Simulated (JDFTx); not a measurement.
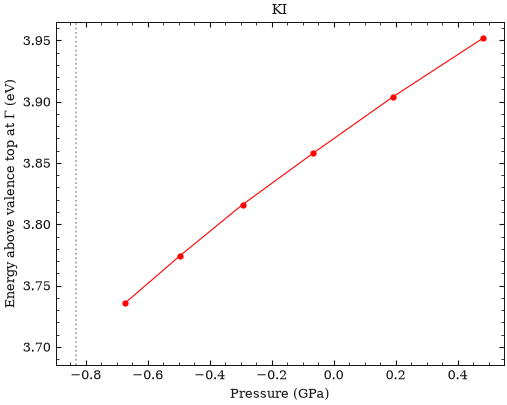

Lowest conduction level at Γ, counted from the valence-band top at Γ. One run is left out (dotted line).

System: rocksalt KI, space group Fm-3m (No. 225), 2 atoms in the primitive cell. The cell is scaled uniformly. Method: PBEsol, PseudoDojo-SR-PBEsol-0.4.1-standard with smoothed tails, no spin polarisation, no spin-orbit coupling, 7×7×7 k mesh, 1007 eV cutoff, Fermi-Dirac smearing of 0.05 eV (JDFTx).

| pressure | Γ (eV) | volume (Å³/atom) |
| --- | --- | --- |
| −0.7 GPa | 3.74 | 45.85 |
| −0.5 GPa | 3.77 | 44.97 |
| −0.3 GPa | 3.82 | 44.09 |
| −0.1 GPa | 3.86 | 43.21 |
| 0.2 GPa | 3.90 | 42.33 |
| 0.5 GPa | 3.95 | 41.45 |

### Fill in the row for −0.8 GPa.

A fit through the other points gives 3.71 eV at Γ (a straight line). The run itself gives 3.70 eV, within 0.01 eV of the estimate.

Spin-orbit coupling is left out, which matters for I. LDA, GGA and most meta-GGA functionals understate gaps.

Time and hardware: 7 timed runs behind this (PBEsol equation of state; inputs of 2 atoms) took 2.3 to 2.6 min of wall time each (median 2.5 min), on one thread of Intel Xeon Platinum 8375C (Ice Lake). Launch command: `jdftx -c 1 -i KI.in -o KI.out`. The hosts were shared, so the times are rough.
